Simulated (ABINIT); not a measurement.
System: Cu₃N, space group Pm-3m (No. 221).

The given structure:
```cif
data_structure
_symmetry_space_group_name_H-M 'P 1'
_symmetry_Int_Tables_number 1
_cell_length_a 3.8070
_cell_length_b 3.8070
_cell_length_c 3.8070
_cell_angle_alpha 90.000
_cell_angle_beta 90.000
_cell_angle_gamma 90.000
_cell_volume 55.18
loop_
_atom_site_label
_atom_site_type_symbol
_atom_site_fract_x
_atom_site_fract_y
_atom_site_fract_z
_atom_site_occupancy
Cu1 Cu 0.00000 0.00000 0.50000 1
Cu2 Cu 0.00000 0.50000 0.00000 1
Cu3 Cu 0.50000 0.00000 0.00000 1
N1 N 0.00000 0.00000 0.00000 1
```

Computed with ABINIT 10.8.3: plane-wave DFT, no spin polarisation; energies at scaled volumes of the given cell, shape and fractions fixed, counted from the fit's minimum, third-order Birch-Murnaghan fit. Level: PBEsol.

- k mesh: 7×7×7
- occupations: Fermi–Dirac
- smearing width: 0.05 eV
- potentials: PseudoDojo NC SR PBEsol v0.4.1 standard
- wave cutoff: 1252 eV

What does the calculation give for the energy and pressure against volume? The volume takes the values 12.97, 13.24, 13.52, 13.79, 14.07, 14.35, 14.62 Å³/atom.

A third-order Birch–Murnaghan fit gives V0 = 13.35 Å³/atom, B0 = 136 GPa and B′ = 4.8. The energy is 4.81 meV/atom at volume 12.97 Å³/atom and 43.35 meV/atom at 14.62 Å³/atom; the lowest computed point is at volume 13.24 Å³/atom (0.34 meV/atom). The pressure falls from 4.14 GPa at volume 12.97 Å³/atom to −10.00 GPa at 14.62 Å³/atom, and changes sign near 13.35 Å³/atom.

```json
{"volume (Å³/atom)": "12.97", "energy (meV/atom)": "4.81", "pressure (GPa)": "4.14"}
{"volume (Å³/atom)": "13.24", "energy (meV/atom)": "0.34", "pressure (GPa)": "1.04"}
{"volume (Å³/atom)": "13.52", "energy (meV/atom)": "0.92", "pressure (GPa)": "-1.73"}
{"volume (Å³/atom)": "13.79", "energy (meV/atom)": "6.00", "pressure (GPa)": "-4.18"}
{"volume (Å³/atom)": "14.07", "energy (meV/atom)": "15.05", "pressure (GPa)": "-6.36"}
{"volume (Å³/atom)": "14.35", "energy (meV/atom)": "27.63", "pressure (GPa)": "-8.29"}
{"volume (Å³/atom)": "14.62", "energy (meV/atom)": "43.35", "pressure (GPa)": "-10.00"}
```

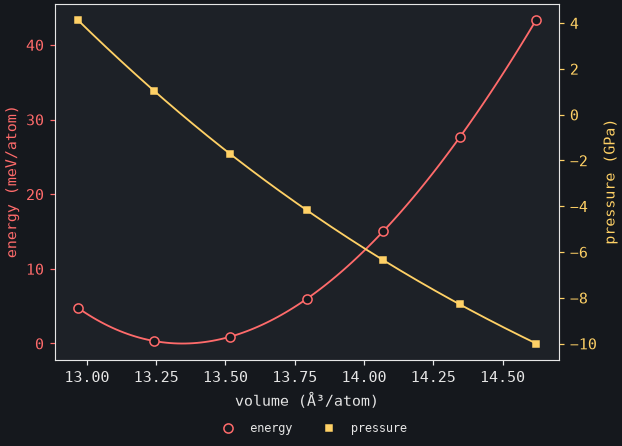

Note: pressures at fixed basis lie under the slope of the energies.

Run time: the PBEsol equation of state behind this (4 atoms in its input) took 5.8 min of wall time on 4 MPI ranks of Arm Neoverse V1. Launch command: `mpirun --bind-to none -np 4 abinit run.abi > log 2>&1`. The host was shared with other jobs.
